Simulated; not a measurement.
# Single-point calculation of Ti3Si

System: Ti3Si (P6₃/mmc, 8 atoms in the cell).
Method: DFT LDA, scalar-relativistic, plane waves, PAW, no spin polarisation.

The structure derives from a Materials Project entry. Figures and captions count atoms from 1; the log counts them from 0 in places.

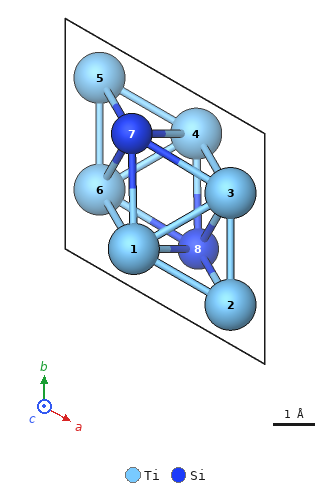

*The structure as given in the input (ball-and-stick view of the cell of the calculation, along the c axis; atoms are numbered from 1 in the order of the input). An atom can appear more than once, as a periodic image.*

Near neighbours in the periodic cell (some may lie outside the picture): Ti has 4 Si at 2.75 to 2.82 Å and 8 Ti at 2.73 to 2.90 Å; Si has 12 Ti at 2.75 to 2.82 Å.

Input
```yaml
crystal:
  lattice:
    - [5.6313135898, 0.0, 0.0]
    - [-2.8156567949, 4.8768606255, 0.0]
    - [0.0, 0.0, 4.50545247]
  atoms:
    - { symbol: Ti, position: [0.34359996, 0.17179998, 0.75] }
    - { symbol: Ti, position: [0.82820002, 0.17179998, 0.75] }
    - { symbol: Ti, position: [0.82820002, 0.65640004, 0.75] }
    - { symbol: Ti, position: [0.65640004, 0.82820002, 0.25] }
    - { symbol: Ti, position: [0.17179998, 0.82820002, 0.25] }
    - { symbol: Ti, position: [0.17179998, 0.34359996, 0.25] }
    - { symbol: Si, position: [0.33333333, 0.66666667, 0.75] }
    - { symbol: Si, position: [0.66666667, 0.33333333, 0.25] }
basis:
  ecutwfc: 420
kpoints:
  mp_grid: { grid: [6, 6, 4] }
hamiltonian:
  xc: lda
scf:
  occupations: { method: gaussian, width: 0.1 }
output:
  forces: true
  stress: true
  eigenvalues: true
```

Machine: 4 threads of Intel Xeon @ 2.50GHz (Skylake/Cascade Lake), 189 GiB of memory available, shared host.

Run as:
```bash
dft run input.yaml --threads 4 --pin off --max-ram 12288MiB --backend cpu --events-out ev --progress --plain --runs-dir out
```

The program's output
```
Engine: dft, x86_64-unknown-linux-gnu
Pseudopotentials: kind: paw
Pseudopotential: Ti, paw, valence charge 12, recommended cutoff 420 eV (normal), Ti.paw
Pseudopotential: Si, paw, valence charge 4, recommended cutoff 420 eV (normal), Si.paw
Functional definition: SPW92
  exchange = slater_x
  correlation = pw_c
Crystal: 8 atoms, lattice volume = 123.734 Å³
Basis set: ecut = 420 eV, 2415 PW (Γ)
Bands: 48, of which v1, the nominal top of the filled ones, is band 40 counted from 1 (39 counted from 0)
Symmetry: 24 space group operations
Space group: P63/mmc (ITA 194), of the structure as read, at distance tolerance 5.0e-5 Å
k-points: 21 of 144
Non-local potential: Ti, projectors of the file, l = 0: 3, l = 1: 2, l = 2: 3, l = 3: 1
Non-local potential: Si, projectors of the file, l = 0: 2, l = 1: 2, l = 2: 2
PAW form: soft (Blöchl's): semilocal exchange-correlation on the pseudo side does not see the compensation charge
PAW frozen core: Ti, regenerated for the run's functional, and the local potential with it (the file was generated under x = pbe(κ = 0.804, μ = 0.2195149727645171), c = pbe(β = 0.06672455060314922))
PAW frozen core: Si, regenerated for the run's functional, and the local potential with it (the file was generated under x = pbe(κ = 0.804, μ = 0.2195149727645171), c = pbe(β = 0.06672455060314922))
PAW one-centre angular grid: Ti, 590 points (default); XC on 64 Gauss nodes
PAW one-centre angular grid: Si, 110 points (default); XC on 64 Gauss nodes
Initial density: superposition of atomic densities (neutral atoms: chi_scale 0, normalization atom), corrected by the library's trained network
Initial wavefunctions: pseudopotential atomic-orbital guess
Functional: x = slater, c = lda
SCF iter   1: F=—  HF=-15923.259604 eV  |F-HF|=—  |Δ(HF+E_count)|=         —  Δρ=6.91e-3  dr2=3.80e-2  ethr=1.77e-3  ⟨swp⟩=6.3  Hψ=4007  notcnv=0
preconditioner: auto → Kerker (q_TF=auto, 2.537 Å⁻¹)  [metal: Δε(μ)=0.022 eV  Ē_g=3.650 eV  σ=0.100 eV  W_gap=0.12  n_scr=26 (ndim 8)  ℏωp=18.9 eV  f_vac=0.000  D(μ)=7.97/eV (n_scr^D=82)]
SCF iter   2: F=—  HF=-15923.249612 eV  |F-HF|=—  |Δ(HF+E_count)|=   9.99e-3  Δρ=3.61e-3  dr2=1.25e-2  ethr=4.75e-5  ⟨swp⟩=2.5  Hψ=1518  notcnv=0
SCF iter   3: F=—  HF=-15923.246281 eV  |F-HF|=—  |Δ(HF+E_count)|=   3.33e-3  Δρ=6.69e-4  dr2=9.23e-4  ethr=1.57e-5  ⟨swp⟩=2.1  Hψ=1263  notcnv=0
SCF iter   4: F=—  HF=-15923.246023 eV  |F-HF|=—  |Δ(HF+E_count)|=   2.59e-4  Δρ=1.35e-4  dr2=2.98e-5  ethr=1.15e-6  ⟨swp⟩=2.0  Hψ=1319  notcnv=0
SCF iter   5: F=—  HF=-15923.246010 eV  |F-HF|=—  |Δ(HF+E_count)|=   1.26e-5  Δρ=4.25e-5  dr2=2.20e-6  ethr=3.73e-8  ⟨swp⟩=3.0  Hψ=1864  notcnv=0  defer=2
SCF iter   6: F=—  HF=-15923.246010 eV  |F-HF|=—  |Δ(HF+E_count)|=   3.34e-7  Δρ=1.40e-5  dr2=2.59e-7  ethr=2.74e-9  ⟨swp⟩=3.0  Hψ=1901  notcnv=0  defer=2
SCF iter   7: F=-15923.246010 eV  HF=-15923.246010 eV  |F-HF|=1.17e-8  |Δ(HF+E_count)|=   5.97e-8  Δρ=3.42e-6  dr2=1.52e-8  ethr=1.25e-10  ⟨swp⟩=8.8  Hψ=3812  notcnv=0
SCF 1 converged in 7 iterations: F = -15923.246010 eV  dr2 = 1.52e-8
  greatest PAW one-centre occupation: 0.999 electrons in one spin orbital (limit 2), on the Ti atom at site 5 (counted from 0), in its partial waves of l = 0
SCF converged after 7 iterations
Free energy (F): -15923.246010 eV
Harris-Foulkes:  -15923.246010 eV  (|F-HF|=1.17e-8)
Internal energy: -15923.205361 eV  (E = F + TS)
E sigma→0 (E₀):  -15923.225685 eV
Entropy (-TS):   -0.040649 eV (-5.081 meV/atom)
Fermi energy:    13.523964 eV
--- Per-component energies (eV) ---
  E_band       = -852.209523
  E_kinetic    = 1726.805848
  E_local      = -5221.079602  (includes V_loc(G=0)·N_el)
  E_nonlocal   = 126.302187
  E_hartree    = 2192.789914
  E_xc         = -694.576137
  E_vxc        = -830.783327  (∫ρ·V_xc dr)
  E_paw        = -6968.322882  (= ΣΔE_a)
  E_vpaw       = -1039.026695  (= ΣTr[D̂ρ^β])
  E_aug_tail   = 0.000635  (compensation charges beyond the density's cutoff)
  E_ewald      = -7087.249688
  E_core_change = 2.124363  (= ΣΔE_core)
  E_smearing   = -0.040649  (= −TS)
  E_closure    = 0.000000  (closes the sum)
  Σ components = -15923.246010   (vs F -15923.246010, Δ=0.00e0)
--- Forces (eV/Å), atoms counted from 1 ---
  atom   1  Ti     0.01344238     0.00776096     0.00000000
  atom   2  Ti    -0.01344238     0.00776096     0.00000000
  atom   3  Ti    -0.00000000    -0.01552192     0.00000000
  atom   4  Ti    -0.01344238    -0.00776096     0.00000000
  atom   5  Ti     0.01344238    -0.00776096     0.00000000
  atom   6  Ti     0.00000000     0.01552192     0.00000000
  atom   7  Si     0.00000000    -0.00000000     0.00000000
  atom   8  Si     0.00000000     0.00000000     0.00000000
  max |Σ_I F_I| component: 9.83e-18 eV/Å
--- Stress (GPa, compression-positive) ---
       -7.438116      -0.000000       0.000000
       -0.000000      -7.438116       0.000000
        0.000000       0.000000      -7.778020
  P = ⅓ Tr σ = -7.5514 GPa (-75.514 kbar)
--- Band table (eV; the first three rows and the last of 21) ---
  k-point 0: bands = ["-42.5856", "-42.4546", "-42.4517", "-42.4517", "-42.3893", "-42.3893", "-19.4541", "-19.4503", "-19.3210", "-19.3210", "-19.2847", "-19.2410", "-19.2410", "-19.2006", "-19.2006", "-19.0703", "-18.9113", "-18.9113", "-18.8427", "-18.8372", "-18.7137", "-18.7137", "-18.7045", "-18.7045", "3.9237", "5.8757", "10.0533", "10.3489", "10.3489", "10.6428", "10.6428", "10.8417", "11.3966", "11.7439", "11.8255", "11.8255", "12.1872", "12.1872", "12.9232", "13.3008", "14.0005", "14.0075", "14.0075", "14.0793", "14.0793", "15.2531", "15.2531", "15.3789"]
  k-point 1: bands = ["-42.5665", "-42.4739", "-42.4426", "-42.4426", "-42.3984", "-42.3984", "-19.4423", "-19.4354", "-19.3993", "-19.3993", "-19.3131", "-19.3131", "-19.2405", "-19.0651", "-19.0651", "-19.0375", "-18.9148", "-18.8903", "-18.8903", "-18.8765", "-18.7146", "-18.7146", "-18.7082", "-18.7082", "4.3098", "5.7122", "9.9085", "10.0366", "10.4751", "10.4751", "11.0897", "11.0897", "11.1984", "11.7276", "11.7276", "12.0671", "12.0671", "12.5180", "13.0165", "13.5368", "13.7994", "13.7994", "14.1056", "14.1056", "14.3695", "14.9722", "15.2796", "15.2797"]
  k-point 2: bands = ["-42.5203", "-42.5203", "-42.4205", "-42.4205", "-42.4205", "-42.4205", "-19.4288", "-19.4288", "-19.4050", "-19.4050", "-19.4050", "-19.4050", "-19.0910", "-19.0910", "-18.9575", "-18.9575", "-18.9248", "-18.9248", "-18.9248", "-18.9248", "-18.7146", "-18.7146", "-18.7146", "-18.7146", "5.1438", "5.1438", "9.4270", "9.4270", "10.9222", "10.9222", "10.9222", "10.9222", "12.1567", "12.1567", "12.1567", "12.1567", "12.4760", "12.4760", "12.9992", "12.9992", "13.4983", "13.4983", "13.4983", "13.4983", "15.0795", "15.0795", "15.0795", "15.0795"]
  k-point 20: bands = ["-42.4877", "-42.4877", "-42.4535", "-42.4535", "-42.4205", "-42.4205", "-19.3882", "-19.3882", "-19.3042", "-19.3042", "-19.2268", "-19.2268", "-19.1180", "-19.1180", "-19.1052", "-19.1052", "-18.9808", "-18.9808", "-18.8596", "-18.8596", "-18.8569", "-18.8569", "-18.7443", "-18.7443", "5.6846", "5.6846", "8.8425", "8.8425", "9.8798", "9.8798", "11.2840", "11.2840", "11.6258", "11.6258", "12.8629", "12.8629", "12.9296", "12.9296", "13.1124", "13.1124", "13.8951", "13.8951", "14.1950", "14.1950", "14.2924", "14.2924", "14.7743", "14.7743"]
```

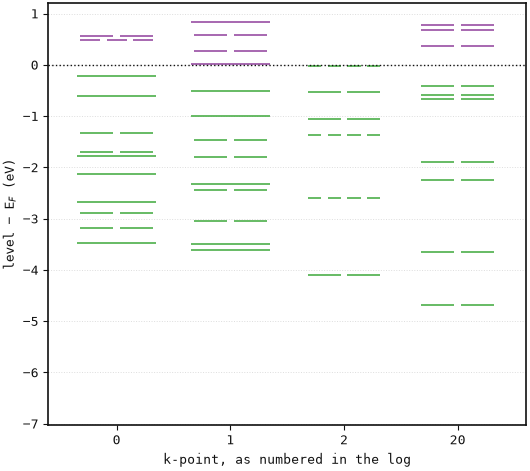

*Kohn–Sham levels near the Fermi level (dotted) at the few k-points that the log prints; levels within 0.02 eV of each other stand side by side.*

The system is metallic on the full mesh.

Results in brief

- outcome: converged
- space group (tolerance 0.01 Å): P6₃/mmc (194)
- electrons treated: 80
- free energy: −15923.2460 eV
- Fermi energy: 13.524 eV
- gap on the k-point mesh: none (metallic)
- pressure: −7.55 GPa
- largest force (length of the vector): 0.016 eV/Å
- wall time: 5.4 s (CPU time 17 s)
- peak memory: 0.53 GiB

Notes

The cell is under a tension of 7.6 GPa at this level, so it is not at its volume of zero pressure.
